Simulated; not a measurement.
The input:

```yaml
crystal:
  lattice:
    - [2.0, 1.1547005384, 8.44]
    - [-2.0, 1.1547005384, 8.44]
    - [0.0, -2.3094010768, 8.44]
  atoms:
    - { symbol: In, position: [0.8886, 0.8886, 0.8886] }
    - { symbol: In, position: [0.0, 0.0, 0.0] }
    - { symbol: Se, position: [0.1719, 0.1719, 0.1719] }
    - { symbol: Se, position: [0.3835, 0.3835, 0.3835] }
hamiltonian:
  xc: lda
  pseudopotentials: { kind: paw }
kpoints:
  mp_grid: { grid: [8, 8, 8] }
  band_path:
    path:
      - [[0.0, 0.0, 0.0], [0.5, 0.0, 0.0], [0.5, 0.1791451724, -0.1791451724]]
      - [[0.8208548276, 0.5, 0.1791451724], [0.5, 0.5, 0.5], [0.0, 0.0, 0.0], [0.3395725862, 0.0, -0.3395725862]]
      - [[0.6604274138, 0.3395725862, 0.0], [0.5, 0.5, 0.0], [0.6604274138, 0.6604274138, 0.1791451724], [0.5, 0.5, 0.5]]
      - [[0.5, 0.0, 0.0], [0.8208548276, 0.3395725862, 0.3395725862]]
    npoints: 14
scf:
  occupations: { method: fermi_dirac, width: 0.05 }
  n_extra_bands: 10
output:
  forces: true
  stress: true
  eigenvalues: true
  fatbands: true
```

System: InSe, space group R3m, 4 atoms in the primitive cell.

Level of theory: LDA, built-in PAW, no spin polarisation, no spin-orbit coupling, 8×8×8 k mesh, 420 eV cutoff.

Predict the main features of the band structure. The path is Γ–L–B1|B–Z–Γ–X|Q–F–P1–Z|L–P.

A semiconductor. The gap along this path is 0.22 eV and direct: both edges lie at Z. The top valence level at Z is a single band, not degenerate (spin aside). The top valence band spans 1.8 eV and the lowest conduction band 2.1 eV. The direct gaps are 2.56 eV at F, 2.76 eV at Γ and 2.92 eV at P1.

Spin-orbit coupling is left out, which matters for In and Se. The PAW data sets were made with another functional. LDA, GGA and most meta-GGA functionals understate gaps. In reduced coordinates of the cell that was run, L is (0.5, 0, 0), B1 is (0.5, 0.179, −0.179), B is (0.821, 0.5, 0.179), Z is (0.5, 0.5, 0.5), X is (0.34, 0, −0.34), Q is (0.66, 0.34, 0), F is (0.5, 0.5, 0), P1 is (0.66, 0.66, 0.179) and P is (0.821, 0.34, 0.34).

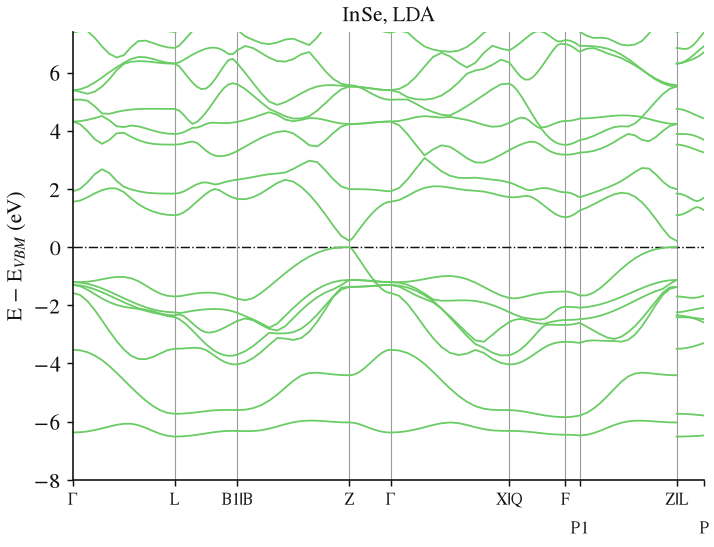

Band structure. Energies are counted from the top of the valence band.

Timing: the LDA band structure behind this (4 atoms in its input) took 33 s (wall time) on 2 threads of Arm Neoverse V2, with a peak memory of 0.53 GiB. Launch command: `dft run input.yaml --threads 2 --pin off --max-ram 5632MiB --backend cpu --events-out ev --progress --plain --runs-dir out`. The host was shared, and the program was a development build.
